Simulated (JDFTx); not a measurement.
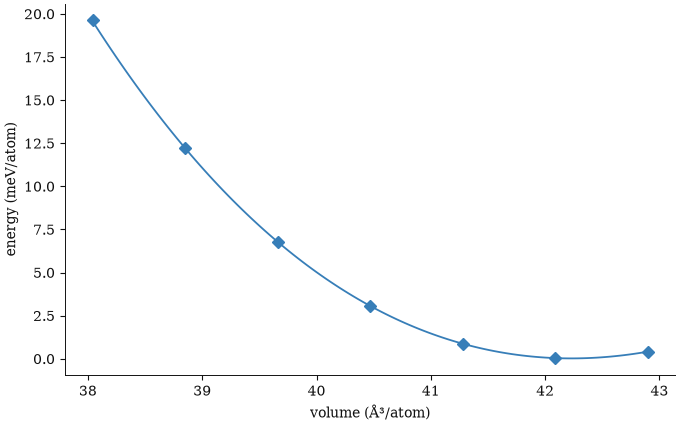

The plot gives the computed energy against volume for CsBr, space group Pm-3m (No. 221).

Starting cell:
```
CELL_PARAMETERS angstrom
4.32562 0.00000 0.00000
0.00000 4.32562 0.00000
0.00000 0.00000 4.32562
ATOMIC_POSITIONS crystal
Cs 0.00000 0.00000 0.00000
Br 0.50000 0.50000 0.50000
```

Method: plane-wave DFT, no spin polarisation; energies at scaled volumes of the given cell, shape and fractions fixed, counted from the fit's minimum, third-order Birch-Murnaghan fit (JDFTx 1.7.0 (patched build)). Level: PBE.

- k mesh: 6×6×6
- occupations: Fermi–Dirac
- smearing width: 0.05 eV
- potentials: PseudoDojo SR PBE 0.5 standard
- wave cutoff: 680.3 eV
- density cutoff: 5442 eV

This calculation gives: equilibrium volume 42.23 Å³/atom and bulk modulus 12.2 GPa.

Now Cs is replaced by K on all its sites, which gives KBr in the same structure. The second calculation uses wave cutoff 1006.821 eV and k mesh 7×7×7. Predict the effect.

The equilibrium volume falls from 42.23 to 32.92 Å³/atom (−22 %) and the bulk modulus rises from 12.2 to 15.7 GPa (+29 %).

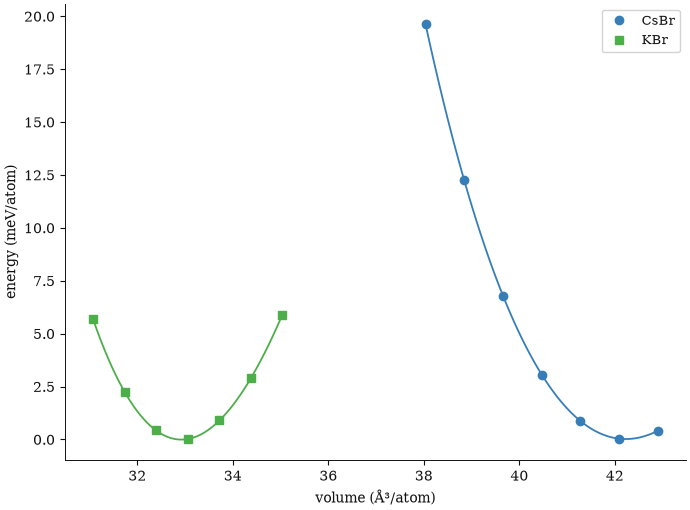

The two results together.

For KBr, limits of the calculation: empty levels loose; forces may be off by hundredths of eV/Å.

V0 and the bulk modulus come from third-order Birch–Murnaghan fits.
